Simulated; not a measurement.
System: PtS, space group P4_2/mmc (No. 131).

Input file:
```
crystal:
  lattice:
    - [3.5315228687, 0.0, 0.0]
    - [0.0, 3.5315228687, 0.0]
    - [0.0, 0.0, 6.1120026216]
  atoms:
    - { symbol: Pt, position: [0.5, 0.0, 0.5] }
    - { symbol: Pt, position: [0.0, 0.5, 0.0] }
    - { symbol: S, position: [0.0, 0.0, 0.75] }
    - { symbol: S, position: [0.0, 0.0, 0.25] }
basis:
  ecutwfc: 420
kpoints:
  mp_grid: { grid: [10, 10, 6] }
hamiltonian:
  xc: pbe
scf:
  occupations: { method: fixed }
output:
  eigenvalues: true
phonons:
  method: dfpt
  dielectric: true
  rigid_motions: translations
  eigenvectors: true
  qmesh: [2, 2, 1]
  temperatures: { t_max: 1000, t_step: 100 }
  qpath:
    path:
      - [[0.0, 0.0, 0.0], [0.0, 0.5, 0.0], [0.5, 0.5, 0.0], [0.0, 0.0, 0.0], [0.0, 0.0, 0.5], [0.0, 0.5, 0.5], [0.5, 0.5, 0.5], [0.0, 0.0, 0.5]]
      - [[0.0, 0.5, 0.0], [0.0, 0.5, 0.5]]
      - [[0.5, 0.5, 0.0], [0.5, 0.5, 0.5]]
    npoints: 8
```

Run as:
```bash
dft run input.yaml --threads 1 --pin off --max-ram 2560MiB --backend cpu --events-out ev --progress --plain --runs-dir out
```

Calculation: harmonic phonon frequencies at the irreducible points of a q mesh with atoms at rest in the given cell, q in fractions of the reciprocal cell vectors, no long-range term at q = 0, imaginary frequencies are negative, the first points where there are many; plane waves with PAW datasets. Level: PBE, no spin polarisation.

| setting | value |
| --- | --- |
| wave cutoff | 420 eV |
| k mesh | 10×10×6 |
| occupations | fixed |
| pressure | 0 GPa |
| phonon method | linear response |
| q mesh | 2×2×1 |

Predict the phonon frequencies at several wave vectors (in fractions of the reciprocal vectors of the given cell).

No frequency is imaginary, so the structure is stable to these displacements at the wave vectors computed. The highest mode among the wave vectors computed lies at 454.4 cm⁻¹, at (0 0 0) (at the zone centre itself the field of polar modes is left out).

```
           at  frequency (cm⁻¹)
      (0 0 0)               0.0
      (0 0 0)               0.0
      (0 0 0)               0.0
      (0 0 0)             104.5
      (0 0 0)             104.5
      (0 0 0)             160.4
      (0 0 0)             305.7
      (0 0 0)             305.7
      (0 0 0)             387.0
      (0 0 0)             390.2
      (0 0 0)             390.2
      (0 0 0)             454.4
   (0 -0.5 0)              42.5
   (0 -0.5 0)              81.6
   (0 -0.5 0)              96.8
   (0 -0.5 0)             109.7
   (0 -0.5 0)             122.2
   (0 -0.5 0)             176.3
   (0 -0.5 0)             317.2
   (0 -0.5 0)             343.7
   (0 -0.5 0)             343.9
   (0 -0.5 0)             369.4
   (0 -0.5 0)             408.0
   (0 -0.5 0)             429.2
(-0.5 -0.5 0)              36.5
(-0.5 -0.5 0)             117.5
(-0.5 -0.5 0)             138.8
(-0.5 -0.5 0)             138.8
(-0.5 -0.5 0)             166.2
(-0.5 -0.5 0)             179.0
(-0.5 -0.5 0)             344.0
(-0.5 -0.5 0)             363.8
(-0.5 -0.5 0)             363.8
(-0.5 -0.5 0)             368.7
(-0.5 -0.5 0)             368.7
(-0.5 -0.5 0)             416.4
```

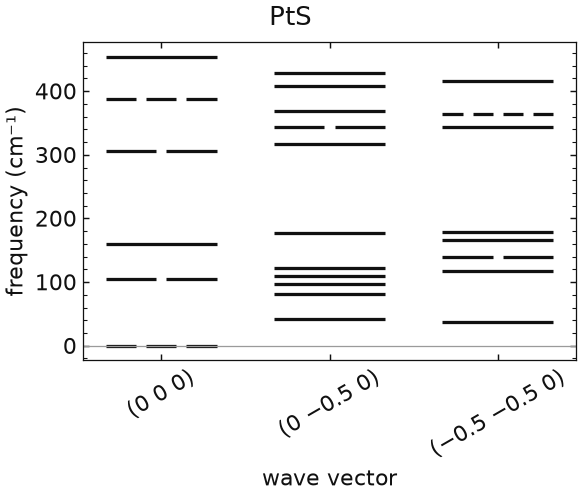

Imaginary frequencies are drawn as negative.

Caveats: a crossing between the sampled k points may be missed; response not fully shown to be converged on the k mesh.

A run of the PBE phonon calculation behind this took 22 min (wall time) on one thread of Arm Neoverse V2, with a peak memory of 2.1 GiB. The host was shared with other jobs. The program was a development build.
